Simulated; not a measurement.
# AlNi (C2/m): a series of runs

The runs below take AlNi through single point, equation of state, phonons, with r2SCAN, PBE.

Program: an electronic-structure code. These are calculated values, not measurements. Logs are shortened: lines on timing, memory, paths and dates and some standing lists are left out, and cuts for length are marked.

## (1) The crystal as given

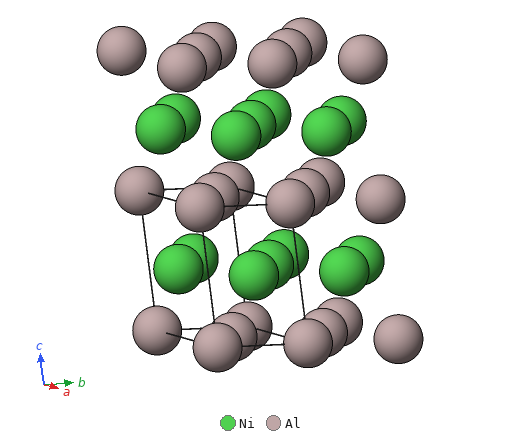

The structure, seen slightly off an axis (nickel green, aluminium light grey).

The cell comes from a database or a generator and needn't be the stable form of this composition.

## (2) Single point, r2SCAN, collinear spin, ferromagnetic start, 11.71 Å³/atom (volume scaled by 0.94)

File input.yaml:

```yaml
crystal:
  lattice:
    - [2.2537151482, -1.3662091541, 0.0]
    - [2.2537151482, 1.3662091541, 0.0]
    - [-1.3287605568, 0.0, 3.801614995]
  atoms:
    - { symbol: Ni, position: [0.5, 0.5, 0.5], spin: 1.0 }
    - { symbol: Al, position: [0.0, 0.0, 0.0] }
hamiltonian:
  xc: r2scan
  pseudopotentials: { kind: paw }
magnetization:
  spin_polarized: true
kpoints:
  mp_grid: { grid: [11, 11, 7] }
scf:
  occupations: { method: fermi_dirac, width: 0.05 }
output:
  forces: true
  stress: true
  eigenvalues: true
```

Potentials or basis: built-in PAW.

The run is started by

```console
$ dft run input.yaml --threads 2 --pin off --max-ram 5632MiB --backend cpu --events-out ev --progress --plain --runs-dir out
```

Standard output:

```text
Warning: RAYON_NUM_THREADS=2 ignored (pool sized by the plan → 2); use --threads N
Engine: dft, x86_64-unknown-linux-gnu
Pseudopotentials: kind: paw
Pseudopotential: Ni, paw, valence charge 18, recommended cutoff 500 eV (meta_gga), Ni.paw
Pseudopotential: Al, paw, valence charge 3, recommended cutoff 500 eV (meta_gga), Al.paw
Functional definition: r2SCAN
  parameter k0 = 0.174
  parameter k1 = 0.065
  parameter a1 = 4.9479
  exchange = r2scan_x(k0 = k0, k1 = k1, a1 = a1)
  correlation = r2scan_c
Crystal: 2 atoms, lattice volume = 23.411 Å³
Basis set: ecut = 500 eV, 601 PW (Γ), exchange–correlation on 80×80×120 points (64 copies of the dense FFT grid, shifted against one another)
Bands: 15, of which v1, the nominal top of the filled ones, is band 11 counted from 1 (10 counted from 0)
Symmetry: 4 space group operations
Space group: C2/m (ITA 12), of the structure as read, at distance tolerance 2.9e-5 Å
Magnetic group: BNS 12.58 (UNI 65), of the structure as read, at distance tolerance 2.9e-5 Å
k-points: 234 of 847
Non-local potential: Ni, projectors of the file, l = 0: 3, l = 1: 2, l = 2: 3, l = 3: 1
Non-local potential: Al, projectors of the file, l = 0: 2, l = 1: 2, l = 2: 1
PAW form: soft (Blöchl's): semilocal exchange-correlation on the pseudo side does not see the compensation charge
PAW frozen core: Ni, regenerated for the run's functional (the file was generated under x = pbe(κ = 0.804, μ = 0.2195149727645171), c = pbe(β = 0.06672455060314922))
PAW frozen core: Al, regenerated for the run's functional (the file was generated under x = pbe(κ = 0.804, μ = 0.2195149727645171), c = pbe(β = 0.06672455060314922))
PAW one-centre angular grid: Ni, 590 points (default); XC on 160 Gauss nodes
PAW one-centre angular grid: Al, 302 points (default); XC on 160 Gauss nodes
Initial density: superposition of atomic densities (chi_scale 0.1, normalization cell)
Starting moments: Σ|m| = 1 μB on 1 of 2 sites
Initial wavefunctions: pseudopotential atomic-orbital guess
Functional: x = r2scan, c = r2scan; τ floored in thin density (d = 2e-4 eV/Å³)
iter 1 solved again at ethr=2.31e-3 eV; its pass at ethr=3.10e-3 eV (dr2=4.85e-1 eV) is discarded
SCF iter   1: F=—  HF=-6385.036807 eV  |F-HF|=—  |Δ(HF+E_count)|=         —  Δρ=3.99e-2 (↑3.99e-2 ↓2.82e-2)  dr2=3.44e-1  dr2_τ=1.02e-2  dr2_m=1.34e-1  M=0.580 μB ∫|m|=0.782 μB  β_m=0.71  ethr=2.31e-3  ⟨swp⟩=3.1  Hψ=50167  notcnv=0
Mixer restart at iter 1: flushing history
preconditioner: auto → none  [metal: Δε(μ)=0.003 eV  Ē_g=10.114 eV  σ=0.050 eV  W_gap=0.01  n_scr=2 (ndim 8)  ℏωp=27.7 eV  f_vac=0.000  D(μ)=1.28/eV (n_scr^D=14)  sad-step TF]
SCF iter   2: F=—  HF=-6384.994044 eV  |F-HF|=—  |Δ(HF+E_count)|=   4.28e-2  Δρ=2.70e-2 (↑1.31e-2 ↓2.70e-2)  dr2=2.58e-1  dr2_τ=9.05e-4  dr2_m=2.89e-2  M=0.495 μB ∫|m|=0.741 μB  β_m=0.88  ethr=1.64e-3  ⟨swp⟩=4.5  Hψ=15404  notcnv=0  defer=1  κ⁻¹=1.0e0(r=1)
SCF iter   3: F=—  HF=-6385.486404 eV  |F-HF|=—  |Δ(HF+E_count)|=         —  Δρ=4.80e-2 (↑2.79e-2 ↓4.80e-2)  dr2=1.78e-1  dr2_τ=1.84e-3  dr2_m=2.83e-1  M=0.230 μB ∫|m|=0.431 μB  β_m=0.51  ethr=1.23e-3  ⟨swp⟩=2.0  Hψ=12724  notcnv=0  defer=14
Mixer restart at iter 3: flushing history
SCF iter   4: F=—  HF=-6385.891842 eV  |F-HF|=—  |Δ(HF+E_count)|=   4.05e-1  Δρ=2.94e-2 (↑2.34e-2 ↓2.94e-2)  dr2=4.68e-2  dr2_τ=8.22e-4  dr2_m=1.38e-1  M=0.180 μB ∫|m|=0.358 μB  β_m=0.84  ethr=8.49e-4  ⟨swp⟩=3.0  Hψ=12447  notcnv=0  defer=16  κ⁻¹=1.0e0(r=1)
SCF iter   5: F=—  HF=-6386.230536 eV  |F-HF|=—  |Δ(HF+E_count)|=   3.39e-1  Δρ=2.04e-2 (↑5.39e-3 ↓2.04e-2)  dr2=1.14e-1  dr2_τ=1.54e-4  dr2_m=1.28e-2  M=0.083 μB ∫|m|=0.203 μB  β_m=0.30  ethr=2.23e-4  ⟨swp⟩=2.6  Hψ=15374  notcnv=0  defer=24  κ⁻¹=5.6e-1(r=2)
SCF iter   6: F=—  HF=-6386.372284 eV  |F-HF|=—  |Δ(HF+E_count)|=   1.42e-1  Δρ=8.36e-3 (↑3.23e-3 ↓8.36e-3)  dr2=2.12e-2  dr2_τ=4.69e-5  dr2_m=1.62e-3  M=0.054 μB ∫|m|=0.154 μB  β_m=0.30  ethr=2.23e-4  ⟨swp⟩=3.1  Hψ=13512  notcnv=0  defer=25  κ⁻¹=1.9e-3(r=3)
SCF iter   7: F=—  HF=-6386.463528 eV  |F-HF|=—  |Δ(HF+E_count)|=   9.12e-2  Δρ=6.52e-3 (↑2.19e-3 ↓6.52e-3)  dr2=4.16e-3  dr2_τ=2.76e-5  dr2_m=3.59e-3  M=0.022 μB ∫|m|=0.093 μB  β_m=0.30  ethr=1.01e-4  ⟨swp⟩=2.1  Hψ=17161  notcnv=0  defer=28  κ⁻¹=3.0e-4(r=4)
SCF iter   8: F=—  HF=-6386.446997 eV  |F-HF|=—  |Δ(HF+E_count)|=   1.65e-2  Δρ=1.05e-2 (↑2.83e-3 ↓1.05e-2)  dr2=1.13e-2  dr2_τ=4.91e-5  dr2_m=9.04e-3  M=0.036 μB ∫|m|=0.126 μB  β_m=0.30  ethr=1.98e-5  ⟨swp⟩=2.4  Hψ=12846  notcnv=0  defer=28  κ⁻¹=2.0e-4(r=5)
SCF iter   9: F=—  HF=-6386.472414 eV  |F-HF|=—  |Δ(HF+E_count)|=   2.54e-2  Δρ=9.96e-4 (↑8.34e-4 ↓9.96e-4)  dr2=8.42e-6  dr2_τ=9.04e-7  dr2_m=1.75e-4  M=0.007 μB ∫|m|=0.034 μB  β_m=0.30  ethr=1.98e-5  ⟨swp⟩=2.1  Hψ=14121  notcnv=0  defer=28  κ⁻¹=1.1e-5(r=6)
SCF iter  10: F=—  HF=-6386.473450 eV  |F-HF|=—  |Δ(HF+E_count)|=   1.04e-3  Δρ=3.95e-4 (↑3.46e-4 ↓3.95e-4)  dr2=4.92e-5  dr2_τ=1.68e-7  dr2_m=1.49e-5  M=0.002 μB ∫|m|=0.017 μB  β_m=0.30  ethr=4.01e-8  ⟨swp⟩=3.0  Hψ=16612  notcnv=0  defer=28  κ⁻¹=1.0e-5(r=7)
SCF iter  11: F=—  HF=-6386.473922 eV  |F-HF|=—  |Δ(HF+E_count)|=   4.71e-4  Δρ=1.86e-4 (↑1.52e-4 ↓1.86e-4)  dr2=5.06e-7  dr2_τ=5.97e-8  dr2_m=5.96e-6  M=0.001 μB ∫|m|=0.009 μB  β_m=1.00  ethr=4.01e-8  ⟨swp⟩=2.2  Hψ=12230  notcnv=0  defer=28  κ⁻¹=4.6e-6(r=8)
SCF iter  12: F=—  HF=-6386.474039 eV  |F-HF|=—  |Δ(HF+E_count)|=   1.18e-4  Δρ=1.52e-4 (↑5.75e-5 ↓1.52e-4)  dr2=2.63e-6  dr2_τ=1.79e-8  dr2_m=1.91e-6  M=-0.000 μB ∫|m|=0.001 μB  β_m=1.00  ethr=2.41e-9  ⟨swp⟩=3.0  Hψ=16890  notcnv=0  defer=28  κ⁻¹=2.7e-6(r=8)
SCF iter  13: F=—  HF=-6386.474048 eV  |F-HF|=—  |Δ(HF+E_count)|=   8.45e-6  Δρ=5.23e-5 (↑2.16e-5 ↓5.23e-5)  dr2=5.89e-7  dr2_τ=2.38e-9  dr2_m=1.08e-7  M=-0.000 μB ∫|m|=0.000 μB  β_m=0.30  ethr=2.41e-9  ⟨swp⟩=2.0  Hψ=12022  notcnv=0  defer=28  κ⁻¹=7.5e-7(r=8)
SCF iter  14: F=—  HF=-6386.474050 eV  |F-HF|=—  |Δ(HF+E_count)|=   2.36e-6  Δρ=1.64e-5 (↑1.17e-5 ↓1.64e-5)  dr2=1.05e-7  dr2_τ=3.82e-10  dr2_m=6.47e-9  M=0.000 μB ∫|m|=0.000 μB  β_m=1.00  ethr=2.41e-9  ⟨swp⟩=2.0  Hψ=11952  notcnv=0  defer=28  κ⁻¹=3.9e-7(r=8)
SCF iter  15: F=—  HF=-6386.474051 eV  |F-HF|=—  |Δ(HF+E_count)|=   5.22e-7  Δρ=4.80e-6 (↑3.42e-6 ↓4.80e-6)  dr2=2.34e-9  dr2_τ=6.11e-11  dr2_m=1.40e-9  M=0.000 μB ∫|m|=0.000 μB  β_m=1.00  ethr=5.01e-10  ⟨swp⟩=2.0  Hψ=11938  notcnv=0  defer=28  κ⁻¹=2.2e-7(r=8)
SCF iter  16: F=—  HF=-6386.474051 eV  |F-HF|=—  |Δ(HF+E_count)|=   1.03e-7  Δρ=2.79e-6 (↑2.15e-6 ↓2.79e-6)  dr2=4.91e-10  dr2_τ=1.21e-11  dr2_m=8.81e-10  M=0.000 μB ∫|m|=0.000 μB  β_m=0.73  ethr=1.11e-11  ⟨swp⟩=2.5  Hψ=12227  notcnv=0  defer=28  κ⁻¹=1.7e-8(r=8)
SCF iter  17: F=—  HF=-6386.474051 eV  |F-HF|=—  |Δ(HF+E_count)|=   6.64e-8  Δρ=1.34e-6 (↑7.84e-7 ↓1.34e-6)  dr2=2.34e-10  dr2_τ=2.17e-12  dr2_m=1.49e-10  M=0.000 μB ∫|m|=0.000 μB  β_m=0.65  ethr=2.34e-12  ⟨swp⟩=3.0  Hψ=14405  notcnv=0  defer=28  κ⁻¹=1.7e-7(r=8)
SCF iter  18: F=—  HF=-6386.474051 eV  |F-HF|=—  |Δ(HF+E_count)|=   7.35e-9  Δρ=2.14e-6 (↑1.32e-6 ↓2.14e-6)  dr2=2.21e-9  dr2_τ=2.57e-12  dr2_m=4.01e-11  M=0.000 μB ∫|m|=0.000 μB  β_m=1.00  ethr=1.11e-12  ⟨swp⟩=2.0  Hψ=22095  notcnv=0  κ⁻¹=3.2e-7(r=8)
SCF iter  19: F=-6386.474051 eV  HF=-6386.474051 eV  |F-HF|=1.86e-10  |Δ(HF+E_count)|=   1.09e-9  Δρ=7.04e-7 (↑5.24e-7 ↓7.04e-7)  dr2=2.79e-10  dr2_τ=3.88e-13  dr2_m=1.92e-12  M=0.000 μB ∫|m|=0.000 μB  ethr=1.11e-12  ⟨swp⟩=3.0  Hψ=16676  notcnv=0
SCF 1 converged in 19 iterations: F = -6386.474051 eV  dr2 = 2.79e-10
WARN: the starting moments were not kept: the SCF closed with an absolute magnetisation of 5.2e-6 μB, where they sum to 1 μB in size (1 site). That is at most 0.1 of that sum. Measured as dr2_m measures the in/out step, that magnetisation stands 5.5e-11 eV from none, at or under the dr2_threshold of 1.0e-7 eV: it is no larger than a step whose dr2_m would equal this threshold. The system may hold no moment; this SCF shows only that its start led to no more than that. To try another start: raise the starting moments (crystal.atoms[].spin, magnetization.per_species, magnetization.initial_magnetization, or on a non-collinear deck that types none of these the spinor_matrix: blocks that start its atoms; where the total moment is fixed, keep their sum and leave initial_magnetization as it is; typed ones take the place of any that the run laid by itself, positive ones on a crystal's lanthanoids without a Hubbard term where scf.initial_density.shell_occupations: [] is typed) or, if the notice of its spin-set hold's release reads "site moments contracting" or "site moments show no strong build", lengthen the hold (scf.mixing.spin_hold: { on: { confirm: 4 } }). Each may lead to a state that holds a moment. A second SCF, from the converged charge density, with the starting moments and any scf.initial_density.shell_occupations laid on it anew, would have followed, and was not run: the deck does not ask for one (magnetization.retry_lost_moments is false, the default). To let it run, set magnetization.retry_lost_moments: true and run the deck again, where that key's refused combinations let it; where memory then withholds it, that run's warning says so.
this state was not tested for a lower state beside it, because the mixer in use, unlike msr1, does not test its closes by its own steps (another_mixer; see scf.mixing.algorithm and scf.lower_state_search)
SCF converged after 19 iterations
Magnetization: 0.0000 μB (10.5000 up, 10.5000 down)
Absolute magnetization: 0.0000 μB (∫|ρ↑−ρ↓|, with the PAW one-centre terms)
Spin contamination: 0.0000 ħ² per cell (⟨S²⟩ above its minimum at these occupations)
Per-site moments (μB) at R_I (Å): [(3.879485429240847e-6, 1.0037403914034495), (-2.415185822025013e-7, 1.0037403914034495)]
Free energy (F): -6386.474051 eV
Harris-Foulkes:  -6386.474051 eV  (|F-HF|=1.86e-10)
Internal energy: -6386.467080 eV  (E = F + TS)
E sigma→0 (E₀):  -6386.470565 eV
Entropy (-TS):   -0.006971 eV (-3.485 meV/atom)
Fermi energy:    14.030384 eV
--- Per-component energies (eV) ---
  E_band       = -354.723665
  E_kinetic    = 311.679574
  E_local      = -4617.600382  (includes V_loc(G=0)·N_el)
  E_nonlocal   = 652.061222
  E_hartree    = 2004.737699
  E_xc         = -117.465934
  E_vxc        = -151.308152  (∫ρ·V_xc dr)
  E_paw        = -2120.307211  (= ΣΔE_a)
  E_vpaw       = -569.375051  (= ΣTr[D̂ρ^β])
  E_aug_tail   = 0.000234  (compensation charges beyond the density's cutoff)
  E_vtau       = 10.342010  (kinetic-family band-sum trace: ∫τ·v_τ [+ j·A + Jᵃ·Aᵃ] dr)
  E_ewald      = -2499.212105
  E_core_change = -0.360177  (= ΣΔE_core)
  E_smearing   = -0.006971  (= −TS)
  E_closure    = 0.000000  (closes the sum)
  Σ components = -6386.474051   (vs F -6386.474051, Δ=0.00e0)
--- Forces (eV/Å), atoms counted from 1 ---
  atom   1  Ni     0.00000000     0.00000000    -0.00000000
  atom   2  Al     0.00000000     0.00000000     0.00000000
  max |Σ_I F_I| component: 2.52e-29 eV/Å
--- Stress (GPa, compression-positive) ---
        7.690004      -0.000000      -0.608911
       -0.000000       5.336425      -0.000000
       -0.608911      -0.000000       9.694444
  P = ⅓ Tr σ = 7.5736 GPa (75.736 kbar)
--- Band table (eV; the first three rows and the last of 468) ---
  k-point 0 ↑: bands = ["-92.8037", "-51.9307", "-51.6042", "-51.5785", "2.1391", "10.0577", "11.9905", "12.0465", "12.3099", "12.4840", "12.6158", "17.1796", "28.7362", "29.8283", "30.4408"]
  k-point 1 ↑: bands = ["-92.8037", "-51.9308", "-51.6042", "-51.5785", "2.3581", "9.3808", "11.7121", "11.9911", "12.3102", "12.4950", "12.6278", "18.4837", "28.4386", "30.0238", "30.1139"]
  k-point 2 ↑: bands = ["-92.8037", "-51.9311", "-51.6042", "-51.5785", "2.9891", "7.7845", "11.4798", "11.9921", "12.3095", "12.5202", "12.6551", "21.1526", "27.9741", "29.4856", "30.5429"]
  k-point 233 ↓: bands = ["-92.7931", "-51.9188", "-51.6676", "-51.6332", "8.5293", "10.0857", "10.7078", "11.5656", "11.8885", "13.6212", "14.5380", "16.6535", "20.2835", "21.4718", "24.1287"]
```

It took 27 s on 2 threads of Intel Xeon at 2.70GHz, shared host; peak memory 0.54 GiB.

Results:

```
Free energy            : -6386.4741 eV
Pressure               : 7.6 GPa
Band gap on the k mesh : none (metal or under the smearing width)
Net moment             : 0.00 μB per cell
Absolute moment        : 0.00 μB per cell
```

Caveat: the magnetic or orbital state may not be the lowest; the starting moments weren't kept.

## (3) Single point, r2SCAN, collinear spin, ferromagnetic start, 11.95 Å³/atom (volume scaled by 0.96)

input.yaml, as its differences from that of step 2:

```diff
@@ -2,5 +2,5 @@
   lattice:
-    - [2.2537151482, -1.3662091541, 0.0]
-    - [2.2537151482, 1.3662091541, 0.0]
-    - [-1.3287605568, 0.0, 3.801614995]
+    - [2.2695869046, -1.3758306623, 0.0]
+    - [2.2695869046, 1.3758306623, 0.0]
+    - [-1.3381183338, 0.0, 3.8283878136]
   atoms:
@@ -21 +21,5 @@
   eigenvalues: true
+  write_density: true
+  write_potential: true
+  elf: true
+  volumetric_format: npy
```

Potentials or basis: built-in PAW.

The run is started by

```console
$ dft run input.yaml --threads 2 --pin off --max-ram 5632MiB --backend cpu --events-out ev --progress --plain --runs-dir out
```

Wall time 28 s (2 threads of Intel Xeon at 2.70GHz, shared host); peak memory 0.55 GiB.

Results (log left out):

```yaml
Free_energy: -6386.4915 eV
Pressure: 3.7 GPa
Band_gap_on_the_k_mesh: none (metal or under the smearing width)
Net_moment: 0.00 μB per cell
Absolute_moment: 0.00 μB per cell
```

Caveat: the magnetic or orbital state may not be the lowest; the starting moments weren't kept.

## (4) Single point, r2SCAN, collinear spin, ferromagnetic start, 12.20 Å³/atom (volume scaled by 0.98)

File input.yaml:

```yaml
crystal:
  lattice:
    - [2.2852397227, -1.3853194495, 0.0]
    - [2.2852397227, 1.3853194495, 0.0]
    - [-1.3473470277, 0.0, 3.8547913226]
  atoms:
    - { symbol: Ni, position: [0.5, 0.5, 0.5], spin: 1.0 }
    - { symbol: Al, position: [0.0, 0.0, 0.0] }
hamiltonian:
  xc: r2scan
  pseudopotentials: { kind: paw }
magnetization:
  spin_polarized: true
kpoints:
  mp_grid: { grid: [11, 11, 7] }
scf:
  occupations: { method: fermi_dirac, width: 0.05 }
output:
  forces: true
  stress: true
  eigenvalues: true
```

The run is started by

```console
$ dft run input.yaml --threads 2 --pin off --max-ram 5632MiB --backend cpu --events-out ev --progress --plain --runs-dir out
```

Run time: 33 s. Hardware: 2 threads of Intel Xeon at 2.70GHz, shared host; peak memory 0.55 GiB.

Results (log left out):

```
Free energy            : -6386.4975 eV
Pressure               : 0.2 GPa
Band gap on the k mesh : none (metal or under the smearing width)
Net moment             : 0.00 μB per cell
Absolute moment        : 0.00 μB per cell
```

Caveat: the magnetic or orbital state may not be the lowest; the starting moments weren't kept.

## (5) Single point, r2SCAN, collinear spin, ferromagnetic start, 12.45 Å³/atom

input.yaml, as its differences from that of step 4:

```diff
@@ -2,5 +2,5 @@
   lattice:
-    - [2.2852397227, -1.3853194495, 0.0]
-    - [2.2852397227, 1.3853194495, 0.0]
-    - [-1.3473470277, 0.0, 3.8547913226]
+    - [2.300681, -1.39468, 0.0]
+    - [2.300681, 1.39468, 0.0]
+    - [-1.356451, 0.0, 3.880838]
   atoms:
```

The run is started by

```console
$ dft run input.yaml --threads 2 --pin off --max-ram 5632MiB --backend cpu --events-out ev --progress --plain --runs-dir out
```

It took 25 s on 2 threads of Intel Xeon at 2.70GHz, shared host; peak memory 0.55 GiB.

It converged, with:

- Free energy: -6386.4933 eV
- Pressure: -2.9 GPa
- Band gap on the k mesh: none (metal or under the smearing width)
- Net moment: 0.00 μB per cell
- Absolute moment: 0.00 μB per cell

Caveat: the magnetic or orbital state may not be the lowest; the starting moments weren't kept.

## (6) Single point, r2SCAN, collinear spin, ferromagnetic start, 12.70 Å³/atom (volume scaled by 1.02)

input.yaml, as its differences from that of step 5:

```diff
@@ -2,5 +2,5 @@
   lattice:
-    - [2.300681, -1.39468, 0.0]
-    - [2.300681, 1.39468, 0.0]
-    - [-1.356451, 0.0, 3.880838]
+    - [2.3159177421, -1.4039165606, 0.0]
+    - [2.3159177421, 1.4039165606, 0.0]
+    - [-1.365434381, 0.0, 3.9065396629]
   atoms:
@@ -21 +21,5 @@
   eigenvalues: true
+  write_density: true
+  write_potential: true
+  elf: true
+  volumetric_format: npy
```

Potentials or basis: built-in PAW.

The run is started by

```console
$ dft run input.yaml --threads 2 --pin off --max-ram 5632MiB --backend cpu --events-out ev --progress --plain --runs-dir out
```

Wall time 31 s (2 threads of Intel Xeon at 2.70GHz, shared host); peak memory 0.56 GiB.

It converged, with:

* Free energy: -6386.4799 eV
* Pressure: -5.7 GPa
* Band gap on the k mesh: none (metal or under the smearing width)
* Net moment: 0.00 μB per cell
* Absolute moment: 0.00 μB per cell

Caveat: the magnetic or orbital state may not be the lowest; the starting moments weren't kept.

## (7) Single point, r2SCAN, collinear spin, ferromagnetic start, 12.95 Å³/atom (volume scaled by 1.04)

File input.yaml:

```yaml
crystal:
  lattice:
    - [2.3309565903, -1.4130331573, 0.0]
    - [2.3309565903, 1.4130331573, 0.0]
    - [-1.3743010865, 0.0, 3.9319075144]
  atoms:
    - { symbol: Ni, position: [0.5, 0.5, 0.5], spin: 1.0 }
    - { symbol: Al, position: [0.0, 0.0, 0.0] }
hamiltonian:
  xc: r2scan
  pseudopotentials: { kind: paw }
magnetization:
  spin_polarized: true
kpoints:
  mp_grid: { grid: [11, 11, 7] }
scf:
  occupations: { method: fermi_dirac, width: 0.05 }
output:
  forces: true
  stress: true
  eigenvalues: true
```

The run is started by

```console
$ dft run input.yaml --threads 2 --pin off --max-ram 5632MiB --backend cpu --events-out ev --progress --plain --runs-dir out
```

It took 25 s on 2 threads of Intel Xeon at 2.70GHz, shared host; peak memory 0.56 GiB.

Results (log left out):

```yaml
Free_energy: -6386.4583 eV
Pressure: -8.2 GPa
Band_gap_on_the_k_mesh: none (metal or under the smearing width)
Net_moment: 0.00 μB per cell
Absolute_moment: 0.00 μB per cell
```

Caveat: the magnetic or orbital state may not be the lowest; the starting moments weren't kept.

## (8) Single point, r2SCAN, collinear spin, ferromagnetic start, 13.20 Å³/atom (volume scaled by 1.06)

input.yaml, as its differences from that of step 7:

```diff
@@ -2,5 +2,5 @@
   lattice:
-    - [2.3309565903, -1.4130331573, 0.0]
-    - [2.3309565903, 1.4130331573, 0.0]
-    - [-1.3743010865, 0.0, 3.9319075144]
+    - [2.3458038479, -1.4220336112, 0.0]
+    - [2.3458038479, 1.4220336112, 0.0]
+    - [-1.3830548326, 0.0, 3.9569521865]
   atoms:
```

The run is started by

```console
$ dft run input.yaml --threads 2 --pin off --max-ram 5632MiB --backend cpu --events-out ev --progress --plain --runs-dir out
```

Run time: 29 s. Hardware: 2 threads of Intel Xeon at 2.70GHz, shared host; peak memory 0.58 GiB.

It converged, with:

```yaml
Free_energy: -6386.4293 eV
Pressure: -10.4 GPa
Band_gap_on_the_k_mesh: none (metal or under the smearing width)
Net_moment: 0.00 μB per cell
Absolute_moment: 0.00 μB per cell
```

Caveat: the magnetic or orbital state may not be the lowest; the starting moments weren't kept.

[end of part 1 of 2]
